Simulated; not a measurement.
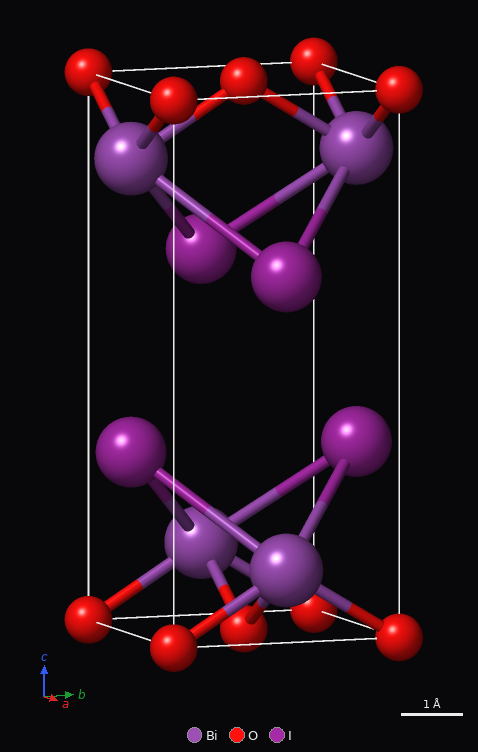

Ball-and-stick drawing of the structure, looking slightly off an axis. The conventional unit cell is drawn as a box. Cell: a = 3.95 Å, b = 3.95 Å, c = 9.05 Å, α = 90.00°, β = 90.00°, γ = 90.00°.

About the cell: it is a structure as deposited in the Crystallography Open Database, scaled to 97.5 % of the listed volume, and it is unrelaxed. The program was used for an electronic-structure calculation on it.

Explain the picture.

The material is BiIO. The atoms follow space group P4/nmm (No. 129); the Bravais lattice is primitive tetragonal. The structure is of the kind named PbFCl type. The cell comprises 2 formula units: 2 Bi, 2 I, 2 O. The coordination shell of Bi holds four O and four I (about 2.3 Å to O, 3.3 Å to I). O bonds to four Bi in a distorted tetrahedral arrangement at about 2.3 Å. Each I atom has four Bi at about 3.3 Å around it. The bonds build BiIO layers parallel to (001).

Level of theory and settings: DFT, PAW plane waves, r2SCAN, plane-wave cutoff 500 eV, a 7×7×3 sampling of the Brillouin zone, Methfessel-Paxton smearing of 0.019 eV, no spin polarisation.

Does it come out as a metal, or with a gap?

A semiconductor at this level, with a gap of 1.98 eV on the k-mesh.

What net charge does each kind of atom have (Bader)?

Bi +1.79 e; I -0.54 e; O -1.25 e.

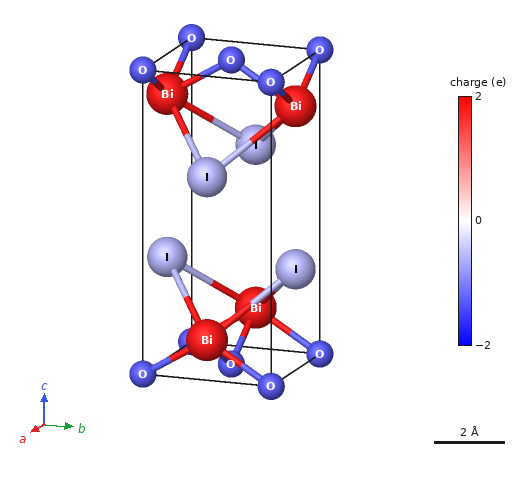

The atoms coloured by those charges. The run's cell of 6 atoms is drawn.

Do the forces and the stress vanish for this geometry?

No. The largest force is 0.49 eV/Å, on Bi. The pressure is 4.4 GPa, so the cell would expand.

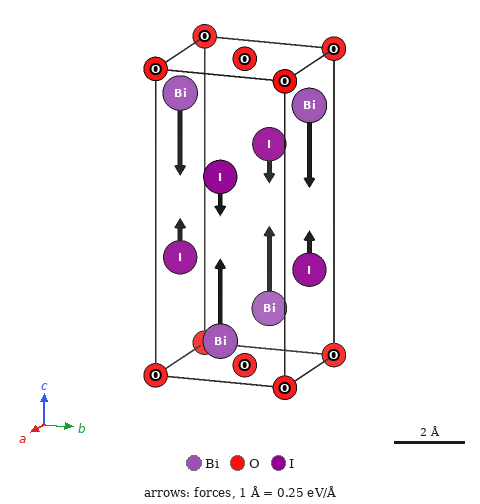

The forces as arrows. The run's cell of 6 atoms is drawn.

Timing: the run behind this (6 atoms in its input) took 61 s on one thread (processor not recorded). The program was a development build.
